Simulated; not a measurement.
Run report: TiO₂, geometry relaxation (part 1 of 2)

- system: TiO₂ (P4₂/mnm, 6 atoms in the cell)
- method: DFT PBE, scalar-relativistic, plane waves, PAW, no spin polarisation

The structure derives from an entry of the Crystallography Open Database. Figures and captions count atoms from 1; the log counts them from 0 in places.

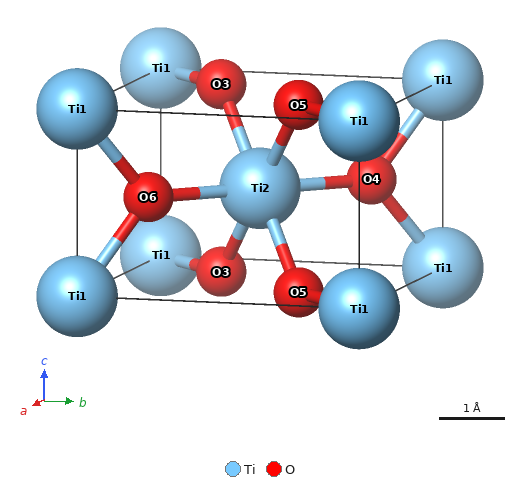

**Figure 1.** The input geometry (ball-and-stick view of the cell of the calculation, seen slightly off an axis; atoms are numbered from 1 in the order of the input). Near neighbours in the crystal (not all of them lie inside the picture): Ti has 6 O at 1.95 to 1.98 Å; O has 3 Ti at 1.95 to 1.98 Å.

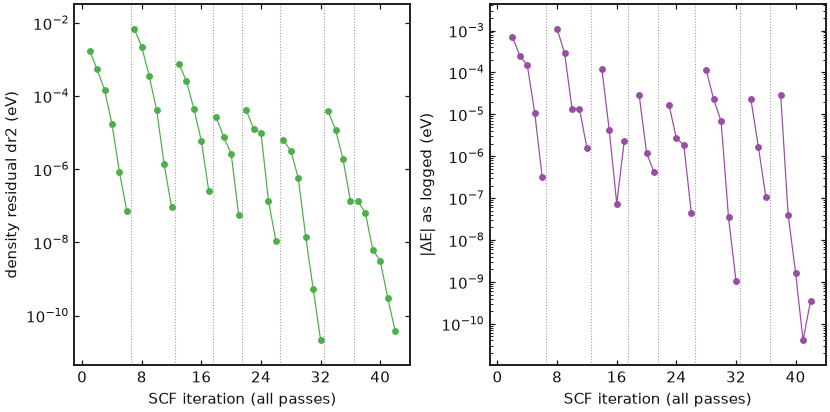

**Figure 2.** Convergence of the self-consistent field: density residual dr2 and size of the energy change against the SCF iteration. The dotted lines part the SCF passes of the relaxation: geometry steps, rejected trials and re-solves on a re-selected basis. The 8 passes take 4 to 6 iterations each, 42 in all.

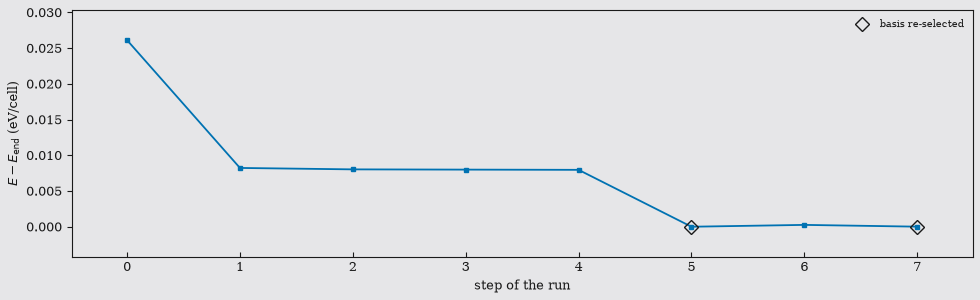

**Figure 3.** Progress of the relaxation, step by step (the first geometry is step 0 here and step 1 in the log).

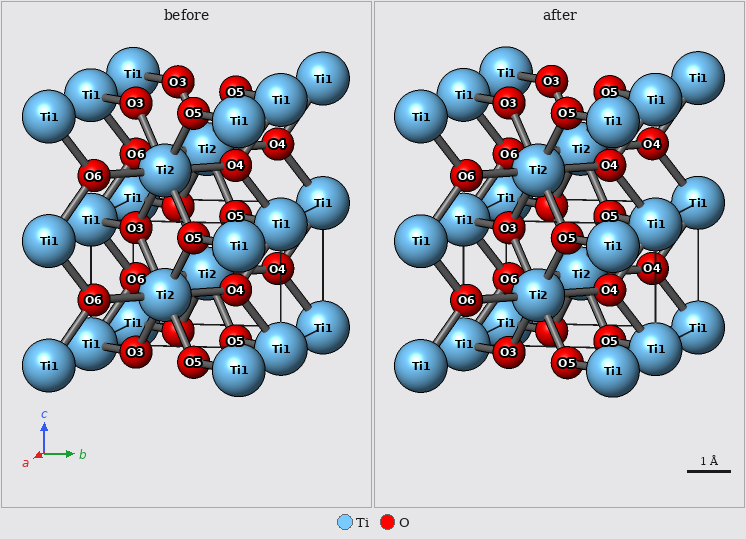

**Figure 4.** Before (left) and after (right) the relaxation, at one scale (ball-and-stick view of the cell of the calculation, repeated 2 × 1 × 2, seen slightly off an axis). Over 5 geometry steps the energy falls by 25.9 meV per cell of the calculation. Largest force component: 0.07 eV/Å at the start, under 0.0001 eV/Å at the end. The pressure goes from 5.39 to 0.01 GPa. 1 further SCF at an unchanged geometry re-selected the plane-wave basis for the new cell. No atom moves by more than 0.005 Å relative to the cell. Cell: a = b 4.592 → 4.643 Å (+1.1 %), c 2.957 → 2.964 Å (+0.2 %). Volume +2.5 %. Distances before and after: Ti1–O3 1.981 → 2.004 Å, Ti1–O4 1.947 → 1.958 Å. The space group stays P4_2/mnm (No. 136). The energy change given includes the shifts at the re-selections in mid-walk, which come without any move. A last SCF at the same geometry on a re-selected plane-wave basis shifts the energy by −0.2 meV per cell of the calculation. (Atoms are counted from 1 in the order of the input.)

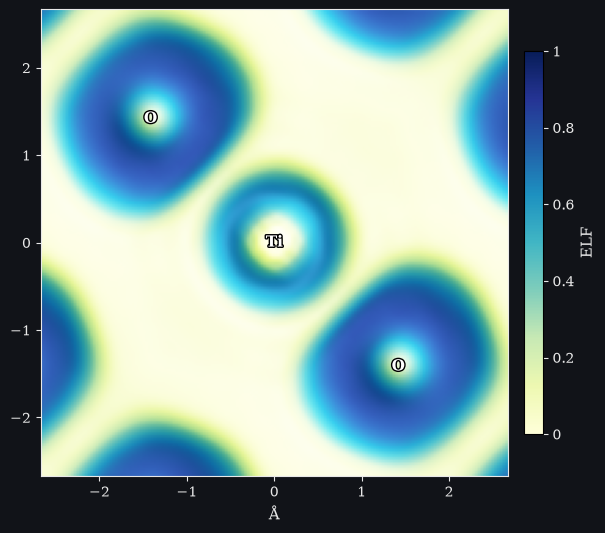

**Figure 5.** ELF on the (001) plane of the conventional cell. Atoms in the plane: Ti and O. Ti–O (2.00 Å): the ELF is about 0.20 at the midpoint. The strong features right at Ti lie inside the PAW spheres (semicore, d or f shells) and say nothing about bonding. The plotted fields are those of the smooth pseudo-waves, so they aren't physical inside the PAW spheres.

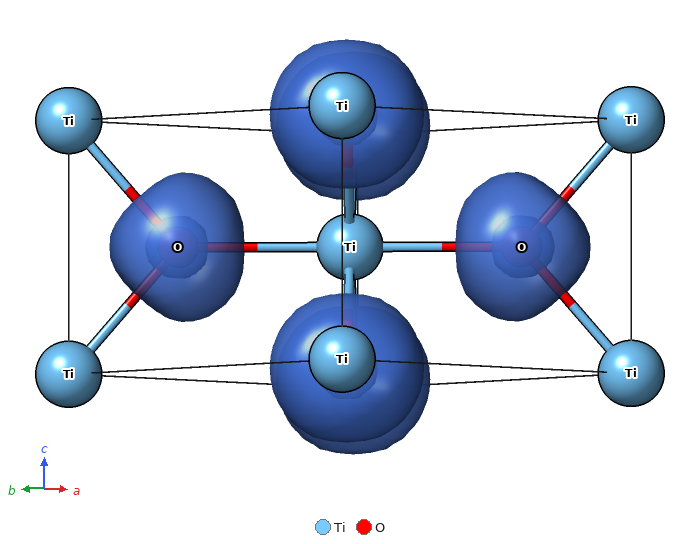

**Figure 6.** Isosurface of the electron localisation function at 0.7 (blue), seen at an oblique angle. Core shells and regions of very low density are left out. Sticks mark near contacts. The outline is the cell set on symmetry axes. Values along some short contacts: Ti–O (1.96 Å): the ELF is about 0.20 at the midpoint. Ti–O (2.00 Å): the ELF is about 0.20 at the midpoint.

The input that produced these results follows, with the program's output.

## The input
```yaml
crystal:
  lattice:
    - [4.5922, 0.0, 0.0]
    - [0.0, 4.5922, 0.0]
    - [0.0, 0.0, 2.9574]
  atoms:
    - { symbol: Ti, position: [0.0, 0.0, 0.0] }
    - { symbol: Ti, position: [0.5, 0.5, 0.5] }
    - { symbol: O, position: [0.30496, 0.30496, 0.0] }
    - { symbol: O, position: [0.19504, 0.80496, 0.5] }
    - { symbol: O, position: [0.69504, 0.69504, 0.0] }
    - { symbol: O, position: [0.80496, 0.19504, 0.5] }
basis:
  ecutwfc: 420
kpoints:
  mp_grid: { grid: [6, 6, 10] }
hamiltonian:
  xc: pbe
scf:
  occupations: { method: gaussian, width: 0.02 }
output:
  forces: true
  stress: true
  eigenvalues: true
  write_density: true
  write_potential: true
  elf: true
  volumetric_format: npy
relax:
  adjacent_minimum: "off"
  f_tol: 0.005
  max_steps: 80
  cell: { stress_tol: 0.05 }
```

Command:
```bash
dft run input.yaml --threads 4 --pin off --max-ram 10240MiB --backend cpu --events-out ev --progress --plain --runs-dir out
```

## The program's output
```
Engine: dft, x86_64-unknown-linux-gnu
Pseudopotentials: kind: paw
Pseudopotential: Ti, paw, valence charge 12, recommended cutoff 420 eV (normal), Ti.paw
Pseudopotential: O, paw, valence charge 6, recommended cutoff 420 eV (normal), O.paw
Functional definition: PBE
  parameter kappa = 0.804
  parameter beta = 0.06672455060314922
  exchange = pbe_x(kappa = kappa, mu = beta*pi^2/3)
  correlation = pbe_c(beta = beta)
Crystal: 6 atoms, lattice volume = 62.367 Å³
Basis set: ecut = 420 eV, 1217 PW (Γ), exchange–correlation on 64×64×40 points (8 copies of the dense FFT grid, shifted against one another)
Bands: 30, of which v1, the nominal top of the filled ones, is band 24 counted from 1 (23 counted from 0)
Symmetry: 16 space group operations
Space group: P42/mnm (ITA 136), of the structure as read, at distance tolerance 4.0e-5 Å
k-points: 60 of 360
Non-local potential: Ti, projectors of the file, l = 0: 3, l = 1: 2, l = 2: 3, l = 3: 1
Non-local potential: O, projectors of the file, l = 0: 2, l = 1: 2, l = 2: 1
PAW form: soft (Blöchl's): semilocal exchange-correlation on the pseudo side does not see the compensation charge
PAW one-centre angular grid: Ti, 590 points (default); XC on 64 Gauss nodes
PAW one-centre angular grid: O, 110 points (default); XC on 64 Gauss nodes
Initial density: superposition of atomic densities (neutral atoms: chi_scale 0, normalization atom), corrected by the library's trained network
Initial wavefunctions: pseudopotential atomic-orbital guess
Functional: x = pbe(κ = 0.804, μ = 0.2195149727645171), c = pbe(β = 0.06672455060314922)
SCF iter   1: F=—  HF=-7277.278015 eV  |F-HF|=—  |Δ(HF+E_count)|=         —  Δρ=2.16e-3  dr2=1.76e-3  ethr=1.77e-3  ⟨swp⟩=5.7  Hψ=7387  notcnv=0
preconditioner: auto → Resta (q_TF=auto, 2.612 Å⁻¹)  ε∞=9.0  [insulator: Δε(μ)=1.877 eV  Ē_g=9.431 eV  σ=0.020 eV  W_gap=1.00  n_scr=18 (ndim 8)  ℏωp=26.6 eV  f_vac=0.017  D(μ)=0.00/eV (n_scr^D=0)  ε∞_Penn≈9.0]
SCF iter   2: F=—  HF=-7277.278731 eV  |F-HF|=—  |Δ(HF+E_count)|=   7.17e-4  Δρ=1.29e-3  dr2=5.43e-4  ethr=3.67e-6  ⟨swp⟩=2.6  Hψ=3583  notcnv=0  defer=86
SCF iter   3: F=—  HF=-7277.278980 eV  |F-HF|=—  |Δ(HF+E_count)|=   2.48e-4  Δρ=6.39e-4  dr2=1.48e-4  ethr=1.13e-6  ⟨swp⟩=2.0  Hψ=2696  notcnv=0  defer=86
SCF iter   4: F=—  HF=-7277.279127 eV  |F-HF|=—  |Δ(HF+E_count)|=   1.48e-4  Δρ=1.82e-4  dr2=1.73e-5  ethr=3.08e-7  ⟨swp⟩=2.3  Hψ=2712  notcnv=0  defer=86
SCF iter   5: F=—  HF=-7277.279117 eV  |F-HF|=—  |Δ(HF+E_count)|=   1.07e-5  Δρ=3.50e-5  dr2=8.42e-7  ethr=3.60e-8  ⟨swp⟩=2.0  Hψ=2452  notcnv=0  defer=86
SCF iter   6: F=-7277.279117 eV  HF=-7277.279117 eV  |F-HF|=4.94e-8  |Δ(HF+E_count)|=   3.12e-7  Δρ=9.36e-6  dr2=7.03e-8  ethr=2.08e-10  ⟨swp⟩=9.1  Hψ=12106  notcnv=0
SCF 1 converged in 6 iterations: F = -7277.279117 eV  dr2 = 7.03e-8
  greatest PAW one-centre occupation: 0.999 electrons in one spin orbital (limit 2), on the Ti atom at site 0 (counted from 0), in its partial waves of l = 0
relax step   1: F+E_penalty+E_count = -7277.27911706 eV  Δ(F+E_penalty+E_count) = +0.000e0 eV  max|allowed force component| = 7.005e-2 eV/Å  Δτ_max = 0.0000 Å  P = +5.385 GPa  Ω = 62.367 Å³  (6 SCF iters, dr2 threshold 1.00e-7 eV, accepted)
Crystal: 6 atoms, lattice volume = 63.393 Å³
Basis set: ecut = 420 eV, 1241 PW (Γ), exchange–correlation on 64×64×40 points (8 copies of the dense FFT grid, shifted against one another)
Initial density: handed on by an earlier stage of this run
Initial wavefunctions: those handed on with the density
iter 1 solved again at ethr=1.36e-5 eV; its pass at ethr=3.10e-3 eV (dr2=6.54e-3 eV) is discarded
SCF iter   1: F=—  HF=-7277.298358 eV  |F-HF|=—  |Δ(HF+E_count)|=         —  Δρ=3.55e-3  dr2=6.85e-3  ethr=1.36e-5  ⟨swp⟩=1.1  Hψ=9958  notcnv=0
preconditioner: auto → Resta (q_TF=auto, 2.605 Å⁻¹)  ε∞=9.0  [insulator: Δε(μ)=1.825 eV  Ē_g=9.327 eV  σ=0.020 eV  W_gap=1.00  n_scr=18 (ndim 8)  ℏωp=26.4 eV  f_vac=0.027  D(μ)=0.00/eV (n_scr^D=0)  ε∞_Penn≈9.0]
SCF iter   2: F=—  HF=-7277.297267 eV  |F-HF|=—  |Δ(HF+E_count)|=   1.09e-3  Δρ=1.81e-3  dr2=2.19e-3  ethr=1.36e-5  ⟨swp⟩=2.0  Hψ=3120  notcnv=0
SCF iter   3: F=—  HF=-7277.296975 eV  |F-HF|=—  |Δ(HF+E_count)|=   2.92e-4  Δρ=6.79e-4  dr2=3.54e-4  ethr=4.56e-6  ⟨swp⟩=2.0  Hψ=2847  notcnv=0
SCF iter   4: F=—  HF=-7277.296989 eV  |F-HF|=—  |Δ(HF+E_count)|=   1.37e-5  Δρ=2.09e-4  dr2=4.12e-5  ethr=7.37e-7  ⟨swp⟩=2.4  Hψ=2658  notcnv=0
SCF iter   5: F=—  HF=-7277.297002 eV  |F-HF|=—  |Δ(HF+E_count)|=   1.34e-5  Δρ=4.51e-5  dr2=1.38e-6  ethr=8.59e-8  ⟨swp⟩=2.0  Hψ=2662  notcnv=0
SCF iter   6: F=-7277.297004 eV  HF=-7277.297004 eV  |F-HF|=3.85e-8  |Δ(HF+E_count)|=   1.60e-6  Δρ=1.06e-5  dr2=9.14e-8  ethr=1.25e-9  ⟨swp⟩=9.5  Hψ=12248  notcnv=0
SCF 2 converged in 6 iterations: F = -7277.297004 eV  dr2 = 9.14e-8
  greatest PAW one-centre occupation: 0.999 electrons in one spin orbital (limit 2), on the Ti atom at site 1 (counted from 0), in its partial waves of l = 0
relax step   2: F+E_penalty+E_count = -7277.29700388 eV  Δ(F+E_penalty+E_count) = -1.789e-2 eV  max|allowed force component| = 3.043e-2 eV/Å  Δτ_max = 0.0032 Å  P = +1.415 GPa  Ω = 63.393 Å³  energy of the carried Pulay correction = -4.698e-3 eV  (6 SCF iters, dr2 threshold 6.00e-7 eV, accepted)
Crystal: 6 atoms, lattice volume = 63.806 Å³
iter 1 solved again at ethr=1.89e-6 eV; its pass at ethr=3.10e-3 eV (dr2=9.07e-4 eV) is discarded
SCF iter   1: F=—  HF=-7277.297318 eV  |F-HF|=—  |Δ(HF+E_count)|=         —  Δρ=1.20e-3  dr2=7.67e-4  ethr=1.89e-6  ⟨swp⟩=2.0  Hψ=9613  notcnv=0
preconditioner: auto → Resta (q_TF=auto, 2.602 Å⁻¹)  ε∞=9.0  [insulator: Δε(μ)=1.841 eV  Ē_g=9.301 eV  σ=0.020 eV  W_gap=1.00  n_scr=18 (ndim 8)  ℏωp=26.3 eV  f_vac=0.025  D(μ)=0.00/eV (n_scr^D=0)  ε∞_Penn≈9.0]
SCF iter   2: F=—  HF=-7277.297197 eV  |F-HF|=—  |Δ(HF+E_count)|=   1.21e-4  Δρ=6.07e-4  dr2=2.53e-4  ethr=1.60e-6  ⟨swp⟩=2.0  Hψ=2760  notcnv=0
SCF iter   3: F=—  HF=-7277.297201 eV  |F-HF|=—  |Δ(HF+E_count)|=   4.13e-6  Δρ=2.48e-4  dr2=4.41e-5  ethr=5.26e-7  ⟨swp⟩=2.0  Hψ=2217  notcnv=0
SCF iter   4: F=—  HF=-7277.297201 eV  |F-HF|=—  |Δ(HF+E_count)|=   7.35e-8  Δρ=8.27e-5  dr2=5.85e-6  ethr=9.18e-8  ⟨swp⟩=2.6  Hψ=2787  notcnv=0
SCF iter   5: F=-7277.297204 eV  HF=-7277.297203 eV  |F-HF|=2.43e-7  |Δ(HF+E_count)|=   2.25e-6  Δρ=1.82e-5  dr2=2.48e-7  ethr=1.25e-9  ⟨swp⟩=6.5  Hψ=11303  notcnv=0
SCF 3 converged in 5 iterations: F = -7277.297204 eV  dr2 = 2.48e-7
relax step   3: F+E_penalty+E_count = -7277.29720360 eV  Δ(F+E_penalty+E_count) = -1.997e-4 eV  max|allowed force component| = 1.552e-2 eV/Å  Δτ_max = 0.0028 Å  P = -0.050 GPa  Ω = 63.806 Å³  energy of the carried Pulay correction = -6.564e-3 eV  (5 SCF iters, dr2 threshold 6.00e-7 eV, accepted)
Crystal: 6 atoms, lattice volume = 63.825 Å³
iter 1 solved again at ethr=4.49e-8 eV; its pass at ethr=3.10e-3 eV (dr2=2.16e-5 eV) is discarded
SCF iter   1: F=—  HF=-7277.297210 eV  |F-HF|=—  |Δ(HF+E_count)|=         —  Δρ=2.06e-4  dr2=2.62e-5  ethr=4.49e-8  ⟨swp⟩=2.3  Hψ=9501  notcnv=0
preconditioner: auto → Resta (q_TF=auto, 2.602 Å⁻¹)  ε∞=9.0  [insulator: Δε(μ)=1.850 eV  Ē_g=9.306 eV  σ=0.020 eV  W_gap=1.00  n_scr=18 (ndim 8)  ℏωp=26.3 eV  f_vac=0.024  D(μ)=0.00/eV (n_scr^D=0)  ε∞_Penn≈9.0]
SCF iter   2: F=—  HF=-7277.297240 eV  |F-HF|=—  |Δ(HF+E_count)|=   2.96e-5  Δρ=1.18e-4  dr2=7.52e-6  ethr=4.49e-8  ⟨swp⟩=2.2  Hψ=2697  notcnv=0
SCF iter   3: F=—  HF=-7277.297239 eV  |F-HF|=—  |Δ(HF+E_count)|=   1.21e-6  Δρ=6.36e-5  dr2=2.66e-6  ethr=1.57e-8  ⟨swp⟩=2.1  Hψ=2546  notcnv=0
SCF iter   4: F=-7277.297238 eV  HF=-7277.297238 eV  |F-HF|=3.88e-8  |Δ(HF+E_count)|=   4.16e-7  Δρ=1.40e-5  dr2=5.55e-8  ethr=7.55e-10  ⟨swp⟩=6.7  Hψ=11400  notcnv=0
SCF 4 converged in 4 iterations: F = -7277.297238 eV  dr2 = 5.55e-8
relax step   4: F+E_penalty+E_count = -7277.29723837 eV  Δ(F+E_penalty+E_count) = -3.477e-5 eV  max|allowed force component| = 1.382e-2 eV/Å  Δτ_max = 0.0002 Å  P = -0.062 GPa  Ω = 63.825 Å³  energy of the carried Pulay correction = -6.649e-3 eV  (4 SCF iters, dr2 threshold 3.62e-7 eV, accepted)
Crystal: 6 atoms, lattice volume = 63.831 Å³
iter 1 solved again at ethr=7.45e-8 eV; its pass at ethr=3.10e-3 eV (dr2=3.58e-5 eV) is discarded
SCF iter   1: F=—  HF=-7277.297256 eV  |F-HF|=—  |Δ(HF+E_count)|=         —  Δρ=2.48e-4  dr2=4.16e-5  ethr=7.45e-8  ⟨swp⟩=2.0  Hψ=9470  notcnv=0
preconditioner: auto → Resta (q_TF=auto, 2.602 Å⁻¹)  ε∞=9.0  [insulator: Δε(μ)=1.857 eV  Ē_g=9.309 eV  σ=0.020 eV  W_gap=1.00  n_scr=18 (ndim 8)  ℏωp=26.3 eV  f_vac=0.024  D(μ)=0.00/eV (n_scr^D=0)  ε∞_Penn≈9.0]
SCF iter   2: F=—  HF=-7277.297273 eV  |F-HF|=—  |Δ(HF+E_count)|=   1.71e-5  Δρ=1.42e-4  dr2=1.30e-5  ethr=7.45e-8  ⟨swp⟩=2.5  Hψ=2558  notcnv=0
SCF iter   3: F=—  HF=-7277.297271 eV  |F-HF|=—  |Δ(HF+E_count)|=   2.69e-6  Δρ=1.22e-4  dr2=9.83e-6  ethr=2.71e-8  ⟨swp⟩=2.0  Hψ=2759  notcnv=0
SCF iter   4: F=—  HF=-7277.297269 eV  |F-HF|=—  |Δ(HF+E_count)|=   1.85e-6  Δρ=1.98e-5  dr2=1.39e-7  ethr=2.05e-8  ⟨swp⟩=2.1  Hψ=2352  notcnv=0
SCF iter   5: F=-7277.297269 eV  HF=-7277.297269 eV  |F-HF|=1.09e-10  |Δ(HF+E_count)|=   4.52e-8  Δρ=4.66e-6  dr2=1.09e-8  ethr=2.00e-10  ⟨swp⟩=7.5  Hψ=10128  notcnv=0
SCF 5 converged in 5 iterations: F = -7277.297269 eV  dr2 = 1.09e-8
```
